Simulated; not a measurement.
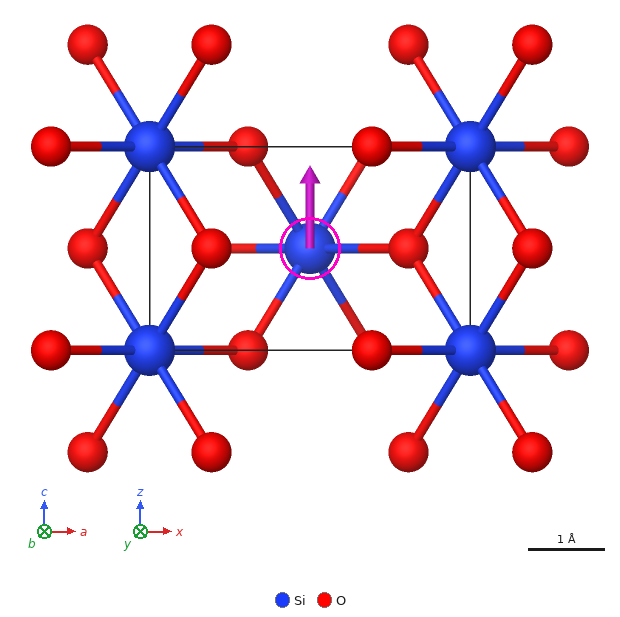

Energy scan for crystalline SiO$_{2}$ (P4_2/mnm), in which Si1 (one in each cell of 6 atoms) is moved along Cartesian [0 0 1], all else fixed. The picture shows the reference cell. The purple arrows give the direction of positive displacement. The ringed atoms are those of the scanned coordinate. A ball-and-stick model of the cell of the calculation, seen along the b axis.

Level of theory: DFT PBE, scalar-relativistic, plane waves, PAW. Set-up: plane-wave cutoff 420 eV; k-point mesh 6 × 6 × 8; occupations gaussian; smearing width 0.05 eV; no spin polarisation. Energies (free energies at the smearing named) are counted from the relaxed crystal.

Input file:
```yaml
crystal:
  lattice:
    - [4.2361165246, 0.0, 0.0]
    - [0.0, 4.2361165246, 0.0]
    - [0.0, 0.0, 2.6904781099]
  atoms:
    - { symbol: Si, position: [0.5, 0.5, 0.5] }
    - { symbol: Si, position: [0.0, 0.0, 0.0] }
    - { symbol: O, position: [0.6930152168, 0.6930152168, 0.0] }
    - { symbol: O, position: [0.1930152168, 0.8069847832, 0.5] }
    - { symbol: O, position: [0.3069847832, 0.3069847832, 0.0] }
    - { symbol: O, position: [0.8069847832, 0.1930152168, 0.5] }
basis:
  ecutwfc: 420
kpoints:
  mp_grid: { grid: [6, 6, 8] }
hamiltonian:
  xc: pbe
scf:
  occupations: { method: gaussian, width: 0.05 }
output:
  forces: true
  stress: true
  eigenvalues: true
```

Command:
```bash
dft run input.yaml --threads 1 --pin off --max-ram 2560MiB --backend cpu --events-out ev --progress --plain --runs-dir out
```

### Give the energy at each point (the displacement: −0.30, −0.20, −0.10, 0.00, 0.05, 0.10, 0.15, 0.20, 0.25, 0.30 Å).

```tsv
displacement (Å)	E − E(ref) (meV/cell)
−0.30	1036
−0.20	443
−0.10	108
0.00	0
0.05	27
0.10	108
0.15	245
0.20	443
0.25	704
0.30	1036
```

Points that are alike by symmetry were computed once.

The lowest computed point lies at the displacement 0.00 Å (0 meV/cell). A fit over the points gives a curvature at zero of about 22 eV/Å². The well is symmetric. At the highest point the shortest interatomic distance is 1.56 Å, against 1.77 Å in the reference. The distortion takes the space group from P4_2/mnm to Cmm2.

Cost: 7 of the runs behind this (PBE single point; inputs of 6 atoms) took 10 to 22 s of wall time each (median 17 s), on one thread of AMD EPYC 7571. The hosts were shared with other jobs. The program was a development build.
